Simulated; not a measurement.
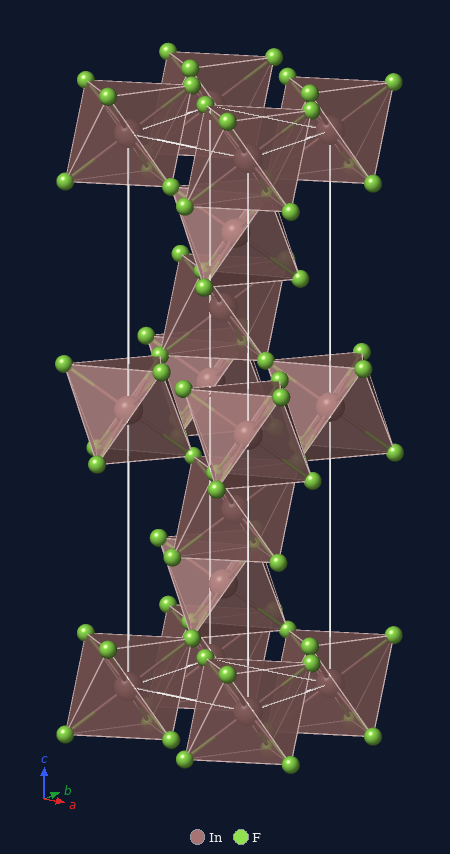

The figure gives a polyhedral picture of the atoms, viewed slightly off an axis. The edges of the conventional unit cell are marked. A few atoms beyond the faces are included.

InF$_{3}$, space group R-3c (No. 167), a = 5.297 Å, b = 5.297 Å, c = 14.601 Å, α = 90.00°, β = 90.00°, γ = 120.00°. Starting structure: a structure as deposited in the Crystallography Open Database. Earlier steps of the study may have refined or changed the cell and positions. The program was used for an electronic-structure calculation on it.

This one geometry was computed with an electronic-structure code (DFT, plane waves, PAW) at six levels of theory: PBE with spin-orbit coupling, HSE06, PBE, r2SCAN, PBE0 and dielectric-dependent PBE0 (fraction 1/eps_inf of PBE). It was relaxed beforehand with r2SCAN.

**Which level gives the highest pressure at this volume, and what does that say about its equilibrium volume?**

Highest: PBE with spin-orbit coupling (4.7 GPa) and PBE (4.7 GPa), which points to the largest equilibrium volume. Lowest, with the smallest volume: dielectric-dependent PBE0 (fraction 1/eps_inf of PBE) (-2.1 GPa). Levels within 0.5 GPa of each other can't be told apart.

**How does the band gap change with the level of theory?**

PBE: a gap of 4.33 eV, indirect; PBE with spin-orbit coupling: a gap of 4.34 eV, indirect; r2SCAN: a gap of 5.13 eV, indirect; HSE06: a gap of 6.46 eV, indirect; PBE0: a gap of 7.21 eV, indirect; dielectric-dependent PBE0 (fraction 1/eps_inf of PBE): a gap of 9.28 eV, indirect.

**Collect the results in a table.**

| level | cutoff (eV) | k-mesh of the run's cell | gap (eV) | pressure (GPa) |
| --- | --- | --- | --- | --- |
| PBE with spin-orbit coupling | 420 | 6×6×6 | 4.34 | 4.7 |
| HSE06 | 420 | 4×4×4 | 6.46 | 0.6 |
| PBE | 420 | 6×6×6 | 4.33 | 4.7 |
| r2SCAN | 500 | 6×6×6 | 5.13 | 0.0 |
| PBE0 | 420 | 4×4×4 | 7.21 | 0.5 |
| dielectric-dependent PBE0 (fraction 1/eps_inf of PBE) | 420 | 4×4×4 | 9.28 | -2.1 |

Gaps are taken on the k-mesh or band path of each run.

Run times: 6 timed runs behind this (inputs of 8 atoms) took 4.3 s to 2 min of wall time each (median 62 s), on 4 threads of Arm Neoverse V1. Of these: PBE band structure, 4.3 s; r2SCAN single point, 6.7 s; PBE0 single point, 97 s; HSE06 single point, 97 s. Launch command: `dft run input.yaml --threads 4 --pin off --max-ram 7372MiB --backend cpu --events-out ev --progress --plain --runs-dir out`. The times give a sense of scale, and aren't a controlled comparison. The hosts were shared, so the times are rough. The program was a development build.
